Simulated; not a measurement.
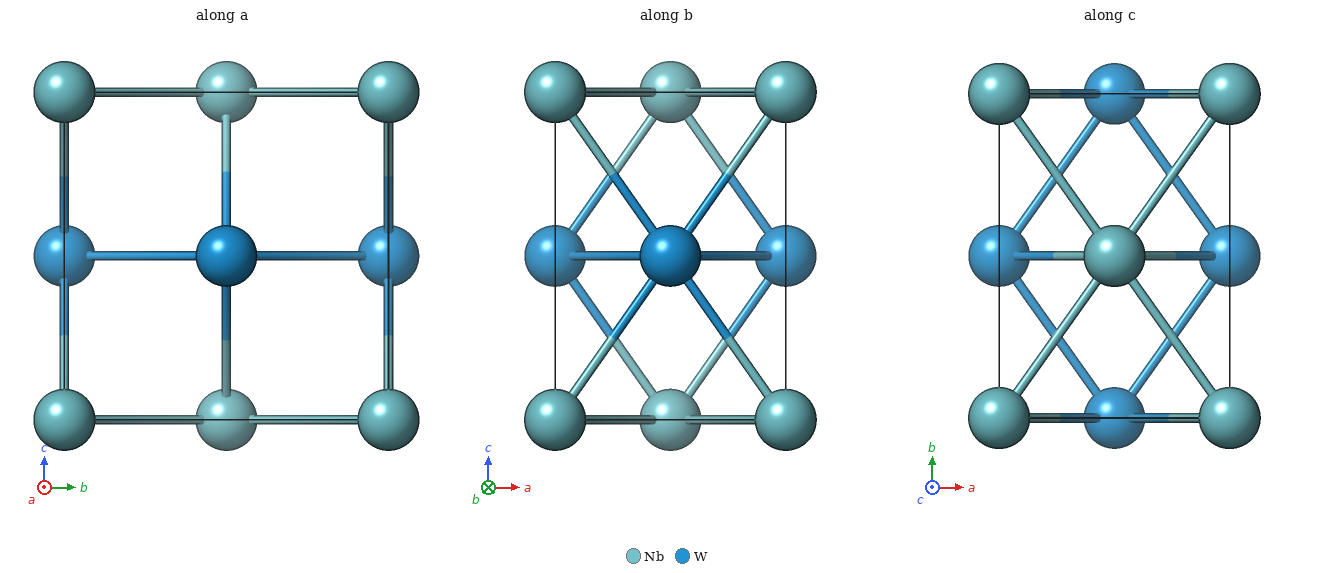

View along the a axis, along the b axis and along the c axis, drawn as a ball-and-stick model. One conventional unit cell is outlined, and atoms on its boundary appear in each equivalent place.

Lattice: a = 3.132 Å, b = 4.403 Å, c = 4.453 Å, α = 90.00°, β = 90.00°, γ = 90.00°.

The composition is NbW.

What kind of lattice is this?

Answer. Base-centred orthorhombic.

Determine the space group.

Answer. Cmmm (No. 65), with Nb on 2a and W on 2c.

In how many dimensions do the bonds extend?

Answer. The bonds build a three-dimensional framework.

Its origin is a structure listed in the Materials Project. Earlier steps of the study may have refined or changed the cell and positions. It was run through an electronic-structure code as a DFT input.

At this level of theory the cell isn't at rest (compressed, at 13 GPa), so its distances can differ from those at equilibrium, the more so the softer the solid.

Run time: the LDA single point behind this (2 atoms in its input) needed 4.1 s (wall time) on one thread (processor not recorded). Launch command: `dft run input.yaml --threads 1 --pin off --max-ram 1331MiB --backend cpu --events-out ev --progress --plain --runs-dir out`. The program was a development build.
